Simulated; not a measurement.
System: Ti, space group Im-3m (No. 229).

Structure:
```xyz
2
Lattice="-1.6410 1.6410 1.6410 1.6410 -1.6410 1.6410 3.2820 3.2820 0.0000" Properties=species:S:1:pos:R:3 pbc="T T T"
Ti    0.0000    0.0000    0.0000
Ti    1.6410    1.6410    1.6410
```

Displacement pattern for amplitude 1 (x, y, z for each atom, in the order of the cell):
```json
{"atom": "Ti1", "x": "0.71", "y": "0.71", "z": "0.00"}
{"atom": "Ti2", "x": "-0.71", "y": "-0.71", "z": "0.00"}
```

Method: a normal mode of the cell frozen into a crystal at growing amplitude, by plane-wave density functional theory with PAW datasets, free energies less that of the undisturbed cell, pressure positive in compression; scalar-relativistic. Level: r2SCAN, no spin polarisation.

wave cutoff 500 eV; k mesh 18×18×10; occupations Gaussian; smearing width 0.15 eV; k shift (0, 0, 0) (mesh steps); start as given.

The points at mode amplitude −0.15, −0.05, 0.1 and 0.2 follow from computed ones by symmetry.

Describe the result: the energy change, force along the mode and pressure against mode amplitude. The mode amplitude takes the values −0.200, −0.150, −0.100, −0.050, 0.000, 0.025, 0.050, 0.075, 0.100, 0.125, 0.150, 0.175, 0.200 Å.

The energy rises on both sides of the starting structure, which is therefore a minimum along this path. The energy change is 191.3 meV/cell at mode amplitude −0.200 Å and 191.3 meV/cell at 0.200 Å; the lowest computed point is at mode amplitude 0.000 Å (0.0 meV/cell), in a single well. The force along the mode falls from 2.40 eV/Å at mode amplitude −0.200 Å to −2.40 eV/Å at 0.200 Å, and changes sign near 0.000 Å. The pressure goes from 1.418 GPa at mode amplitude −0.200 Å to 1.418 GPa at 0.200 Å, not monotonically, with a low of −2.831 GPa at 0.000 Å, and changes sign near −0.163 Å and 0.164 Å.

| mode amplitude, largest move (Å) | energy change (meV/cell) | force along the mode (eV/Å) | pressure (GPa) |
| --- | --- | --- | --- |
| −0.200 | 191.3 | 2.40 | 1.418 |
| −0.150 | 93.1 | 1.55 | −0.482 |
| −0.100 | 35.4 | 0.79 | −1.843 |
| −0.050 | 8.6 | 0.34 | −2.587 |
| 0.000 | 0.0 | 0.00 | −2.831 |
| 0.025 | 2.2 | −0.17 | −2.770 |
| 0.050 | 8.6 | −0.34 | −2.587 |
| 0.075 | 19.3 | −0.52 | −2.286 |
| 0.100 | 35.4 | −0.79 | −1.843 |
| 0.125 | 59.5 | −1.15 | −1.234 |
| 0.150 | 93.1 | −1.55 | −0.482 |
| 0.175 | 136.9 | −1.96 | 0.403 |
| 0.200 | 191.3 | −2.40 | 1.418 |

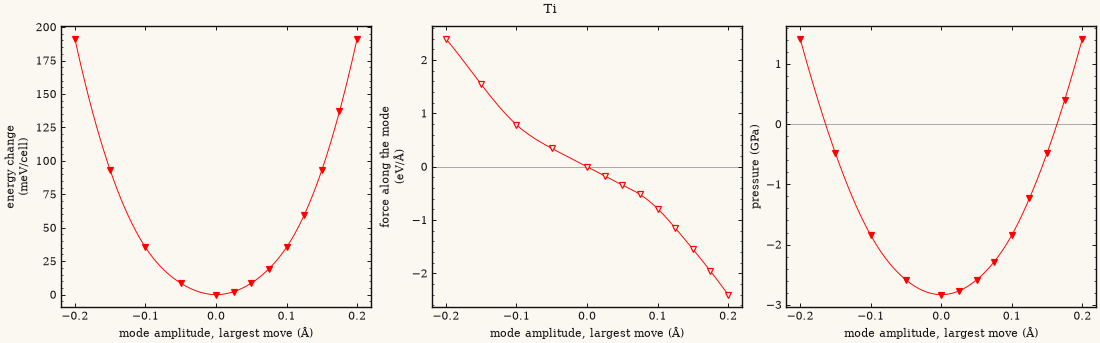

Caveats: reference crystal is not relaxed.

Time and hardware: 9 of the runs behind this (r2SCAN single point; inputs of 2 atoms) took 19 to 24 s of wall time each (median 19 s), on 2 threads of Arm Neoverse V1. Launch command: `dft run input.yaml --threads 2 --pin off --max-ram 5120MiB --backend cpu --events-out ev --progress --plain --runs-dir out`. The hosts were shared, so the times are rough. The program was a development build.
